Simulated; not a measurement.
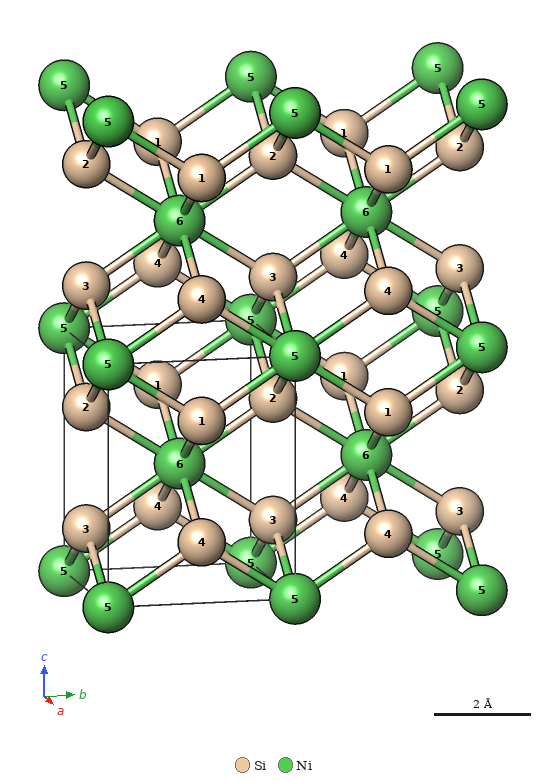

**Figure 1.** The input geometry (ball-and-stick view of the cell of the calculation, repeated 1 × 2 × 2, seen slightly off an axis; atoms are numbered from 1 in the order of the input).

NiSi2: single-point calculation

NiSi2 (I4/mmm, 6 atoms in the cell), computed with DFT, PBE, plane waves, PAW, no spin polarisation.

The structure derives from a Materials Project entry. Figures and captions count atoms from 1; the log counts them from 0 in places.

Output
```
Engine: dft, x86_64-unknown-linux-gnu
Pseudopotentials: kind: paw
Pseudopotential: Si, paw, valence charge 4, recommended cutoff 420 eV (normal), Si.paw
Pseudopotential: Ni, paw, valence charge 18, recommended cutoff 420 eV (normal), Ni.paw
Functional definition: PBE
  parameter kappa = 0.804
  parameter beta = 0.06672455060314922
  exchange = pbe_x(kappa = kappa, mu = beta*pi^2/3)
  correlation = pbe_c(beta = beta)
Crystal: 6 atoms, lattice volume = 82.944 Å³
Basis set: ecut = 700 eV, 3567 PW (Γ), exchange–correlation on 72×72×90 points (8 copies of the dense FFT grid, shifted against one another)
Bands: 32, of which v1, the nominal top of the filled ones, is band 26 counted from 1 (25 counted from 0)
Symmetry: 32 space group operations
Space group: I4/mmm (ITA 139), of the structure as read, at distance tolerance 4.4e-5 Å
k-points: 105 of 800
Non-local potential: Si, projectors of the file, l = 0: 2, l = 1: 2, l = 2: 2
Non-local potential: Ni, projectors of the file, l = 0: 3, l = 1: 2, l = 2: 3, l = 3: 1
PAW form: soft (Blöchl's): semilocal exchange-correlation on the pseudo side does not see the compensation charge
PAW one-centre angular grid: Si, 110 points (default); XC on 64 Gauss nodes
PAW one-centre angular grid: Ni, 590 points (default); XC on 64 Gauss nodes
Initial density: superposition of atomic densities (neutral atoms: chi_scale 0, normalization atom), corrected by the library's trained network
Initial wavefunctions: pseudopotential atomic-orbital guess
Functional: x = pbe(κ = 0.804, μ = 0.2195149727645171), c = pbe(β = 0.06672455060314922)
SCF iter   1: F=—  HF=-14224.680500 eV  |F-HF|=—  |Δ(HF+E_count)|=         —  Δρ=1.03e-2  dr2=5.16e-2  ethr=1.77e-3  ⟨swp⟩=6.8  Hψ=16055  notcnv=0
preconditioner: auto → Kerker (q_TF=auto, 2.524 Å⁻¹)  [metal: no gap  n_scr=20 (ndim 8)  ℏωp=24.5 eV  f_vac=0.000]
SCF iter   2: F=—  HF=-14224.686331 eV  |F-HF|=—  |Δ(HF+E_count)|=   5.83e-3  Δρ=1.43e-2  dr2=1.05e-1  ethr=9.93e-5  ⟨swp⟩=3.0  Hψ=7839  notcnv=0  defer=117
SCF iter   3: F=—  HF=-14224.673391 eV  |F-HF|=—  |Δ(HF+E_count)|=   1.29e-2  Δρ=2.58e-3  dr2=3.29e-3  ethr=9.93e-5  ⟨swp⟩=3.0  Hψ=5521  notcnv=0  defer=117
SCF iter   4: F=—  HF=-14224.673165 eV  |F-HF|=—  |Δ(HF+E_count)|=   2.26e-4  Δρ=3.14e-4  dr2=4.34e-5  ethr=6.32e-6  ⟨swp⟩=2.1  Hψ=4595  notcnv=0  defer=119
SCF iter   5: F=—  HF=-14224.673228 eV  |F-HF|=—  |Δ(HF+E_count)|=   6.31e-5  Δρ=5.62e-4  dr2=1.77e-4  ethr=8.34e-8  ⟨swp⟩=3.0  Hψ=6852  notcnv=0  defer=119
SCF iter   6: F=—  HF=-14224.673215 eV  |F-HF|=—  |Δ(HF+E_count)|=   1.37e-5  Δρ=7.38e-5  dr2=3.54e-6  ethr=8.34e-8  ⟨swp⟩=3.1  Hψ=5728  notcnv=0  defer=119
SCF iter   7: F=—  HF=-14224.673216 eV  |F-HF|=—  |Δ(HF+E_count)|=   1.03e-6  Δρ=2.54e-5  dr2=4.51e-7  ethr=6.80e-9  ⟨swp⟩=2.6  Hψ=5190  notcnv=0  defer=119
SCF iter   8: F=—  HF=-14224.673216 eV  |F-HF|=—  |Δ(HF+E_count)|=   1.54e-7  Δρ=1.96e-5  dr2=2.45e-7  ethr=1.92e-10  ⟨swp⟩=6.7  Hψ=14609  notcnv=0
SCF iter   9: F=-14224.673216 eV  HF=-14224.673216 eV  |F-HF|=2.00e-11  |Δ(HF+E_count)|=   2.78e-9  Δρ=1.47e-6  dr2=2.08e-9  ethr=1.92e-10  ⟨swp⟩=3.2  Hψ=14221  notcnv=0
SCF 1 converged in 9 iterations: F = -14224.673216 eV  dr2 = 2.08e-9
  greatest PAW one-centre occupation: 1.000 electrons in one spin orbital (limit 2), on the Ni atom at site 5 (counted from 0), in its partial waves of l = 1
```

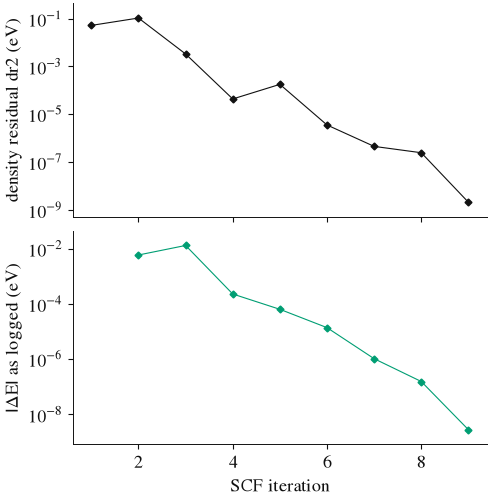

**Figure 2.** Convergence of the self-consistent field: density residual dr2 and size of the energy change against the SCF iteration. The residual falls unevenly and jumps up by a factor of two or more 2 times on the way down.

```
SCF converged after 9 iterations
Free energy (F): -14224.673216 eV
Harris-Foulkes:  -14224.673216 eV  (|F-HF|=2.00e-11)
Internal energy: -14224.672576 eV  (E = F + TS)
E sigma→0 (E₀):  -14224.673216 eV
Entropy (-TS):   -0.000640 eV (-0.107 meV/atom)
Fermi energy:    12.353714 eV
--- Per-component energies (eV) ---
  E_band       = -720.549363
  E_kinetic    = 734.994030
  E_local      = -9932.809872  (includes V_loc(G=0)·N_el)
  E_nonlocal   = 1361.286804
  E_hartree    = 4290.397166
  E_xc         = -395.901909
  E_vxc        = -413.438849  (∫ρ·V_xc dr)
  E_paw        = -5304.695791  (= ΣΔE_a)
  E_vpaw       = -1051.372272  (= ΣTr[D̂ρ^β])
  E_aug_tail   = 0.000209  (compensation charges beyond the density's cutoff)
  E_ewald      = -4977.943215
  E_smearing   = -0.000640  (= −TS)
  E_closure    = -0.000000  (closes the sum)
  Σ components = -14224.673216   (vs F -14224.673216, Δ=0.00e0)
--- Forces (eV/Å), atoms counted from 1 ---
  atom   1  Si    -0.00000000     0.00000000    -0.00000000
  atom   2  Si     0.00000000    -0.00000000    -0.00000000
  atom   3  Si    -0.00000000     0.00000000    -0.00000000
  atom   4  Si     0.00000000    -0.00000000    -0.00000000
  atom   5  Ni    -0.00000000     0.00000000    -0.00000000
  atom   6  Ni    -0.00000000     0.00000000    -0.00000000
  max |Σ_I F_I| component: 1.67e-16 eV/Å
--- Stress (GPa, compression-positive) ---
       -5.419617      -0.000000       0.000000
        0.000000      -5.419617       0.000000
        0.000000       0.000000      -0.565272
  P = ⅓ Tr σ = -3.8015 GPa (-38.015 kbar)
--- Band table (eV; the first three rows and the last of 105) ---
  k-point 0: bands = ["-91.9910", "-91.9910", "-52.3870", "-52.3862", "-52.3824", "-52.3824", "-52.3820", "-52.3820", "-1.0108", "3.7085", "4.6305", "4.8054", "7.3327", "7.6707", "7.6707", "7.7812", "7.7812", "9.0746", "9.1321", "9.1321", "9.3034", "9.3970", "9.5490", "11.6330", "11.8199", "13.3488", "13.5728", "14.3837", "14.3837", "14.4677", "14.4677", "15.3841"]
  k-point 1: bands = ["-91.9910", "-91.9910", "-52.3869", "-52.3862", "-52.3824", "-52.3824", "-52.3820", "-52.3820", "-0.9257", "2.9628", "4.7000", "5.6414", "7.1609", "7.6646", "7.6646", "7.7550", "7.7550", "9.0922", "9.2473", "9.2473", "9.2721", "9.4848", "9.5305", "11.6318", "11.7644", "13.3194", "13.3194", "13.6131", "13.7148", "15.0815", "15.4689", "15.4689"]
  k-point 2: bands = ["-91.9910", "-91.9910", "-52.3869", "-52.3863", "-52.3823", "-52.3823", "-52.3821", "-52.3821", "-0.6710", "1.9676", "4.9058", "6.7315", "6.8586", "7.6498", "7.6498", "7.7011", "7.7011", "9.1426", "9.1702", "9.4780", "9.5664", "9.5664", "9.7857", "11.6289", "11.6884", "12.3119", "12.3119", "13.7437", "14.2542", "14.6342", "16.0924", "16.0924"]
  k-point 104: bands = ["-91.9910", "-91.9910", "-52.3865", "-52.3865", "-52.3824", "-52.3824", "-52.3824", "-52.3824", "3.5052", "3.5052", "3.5052", "3.5052", "5.7648", "5.7648", "6.1924", "6.1924", "8.9126", "8.9126", "9.0690", "9.0690", "9.0690", "9.0690", "9.4141", "9.4141", "10.3056", "10.3056", "15.0717", "15.0717", "15.0717", "15.0717", "18.0079", "18.0079"]
```

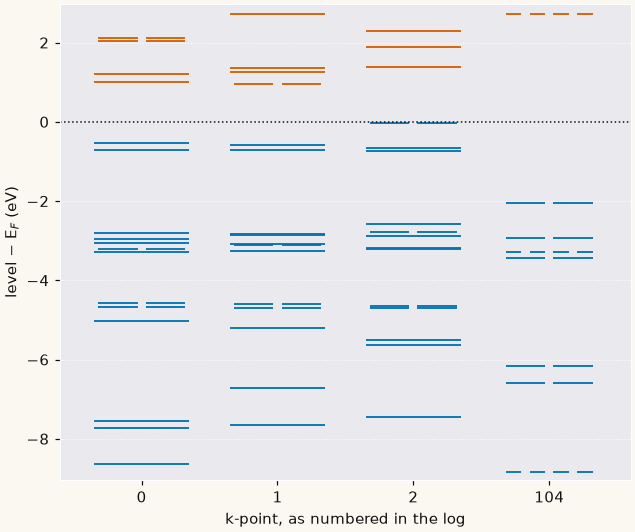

**Figure 3.** Kohn–Sham levels near the Fermi level (dotted) at the few k-points that the log prints; levels within 0.02 eV of each other stand side by side. The system is metallic on the full mesh.

The run was set up as follows.

The input
```yaml
crystal:
  lattice:
    - [2.8323302291, 2.8323302291, 0.0]
    - [-2.8323302291, 2.8323302291, 0.0]
    - [0.0, 0.0, 5.1697302852]
  atoms:
    - { symbol: Si, position: [0.0, 0.5, 0.75] }
    - { symbol: Si, position: [0.5, 0.0, 0.75] }
    - { symbol: Si, position: [0.5, 0.0, 0.25] }
    - { symbol: Si, position: [0.0, 0.5, 0.25] }
    - { symbol: Ni, position: [0.0, 0.0, 0.0] }
    - { symbol: Ni, position: [0.5, 0.5, 0.5] }
basis:
  ecutwfc: "700 eV"
kpoints:
  mp_grid: { grid: [10, 10, 8] }
hamiltonian:
  xc: pbe
scf:
  occupations: { method: tetrahedron_uncorrected }
output:
  forces: true
  eigenvalues: true
  stress: true
```

Command:
```bash
dft run input.yaml --threads 1 --pin off --max-ram 2560MiB --backend cpu --events-out ev --progress --plain --runs-dir out
```

Key numbers

- outcome: converged
- space group (tolerance 0.01 Å): I4/mmm (139)
- electrons treated: 52
- free energy: −14224.6732 eV
- Fermi energy: 12.354 eV
- gap on the k-point mesh: none (metallic)
- pressure: −3.80 GPa
- largest force (length of the vector): under 0.001 eV/Å
- hardware: 1 thread of Intel Xeon (Granite Rapids), 12 GiB of memory available, shared host
- wall time: 18 s
- peak memory: 0.73 GiB

Notes

Settings noted for this run: scf.occupations.width removed; scf.occupations.method set to tetrahedron_uncorrected (from gaussian); basis.ecutwfc set to 700 eV (from 420). The run has no spin polarisation, so a magnetic state may lie lower.
